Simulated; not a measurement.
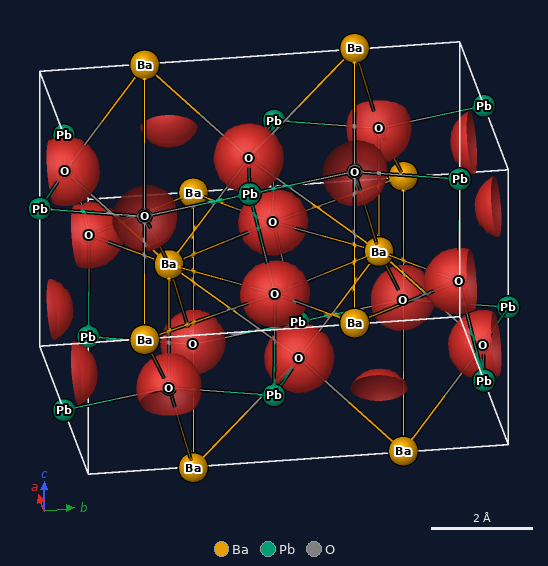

Figure. BaPbO3. Density of the Kohn–Sham states from −0.6 to 0.0 eV about the valence-band maximum (the top of the valence band), scaled to one electron a cell: red surface at 0.03 1/Å³, in the conventional cell seen at an oblique angle.

Space group Imma; the calculation finds a residual pressure of about 7 GPa at this fixed cell. Spin-orbit coupling, left out here, splits and shifts the levels of such heavy elements, by tenths of an eV up to several eV.

The calculation used DFT PBE, scalar-relativistic, plane waves, PAW.

In a PAW calculation such maps are meaningful between the atoms, not at the nuclei.

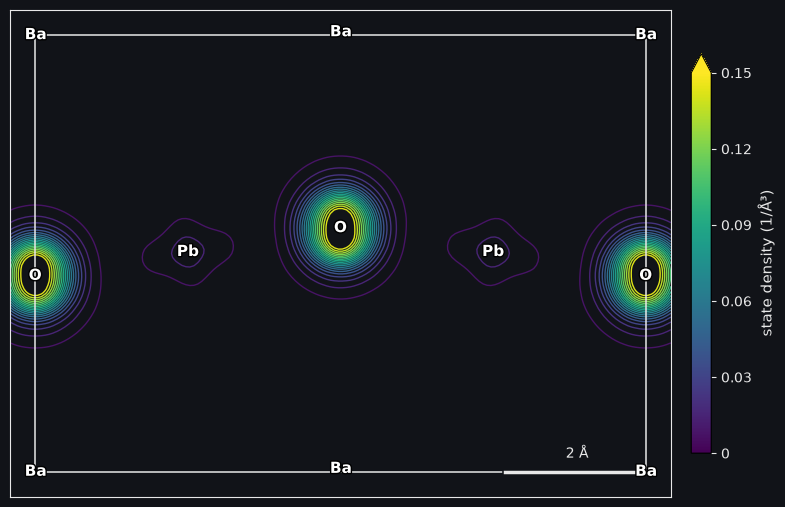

The same field as a map on the (100) plane of the conventional cell.

Describe these states.

Projected on a minimal set of atomic orbitals (Löwdin), they are O 2p (over 95 %). In space (atomic cells sized by Bader volumes) the density divides as O about 90 %, Pb little and Ba little. Little of the density lies between the atoms' surroundings.

The run took 31 s on 2 threads of Intel(R) Xeon(R) Processor @ 2.50GHz (Skylake/Cascade Lake), with other jobs on the host, peak memory 0.65 GiB.
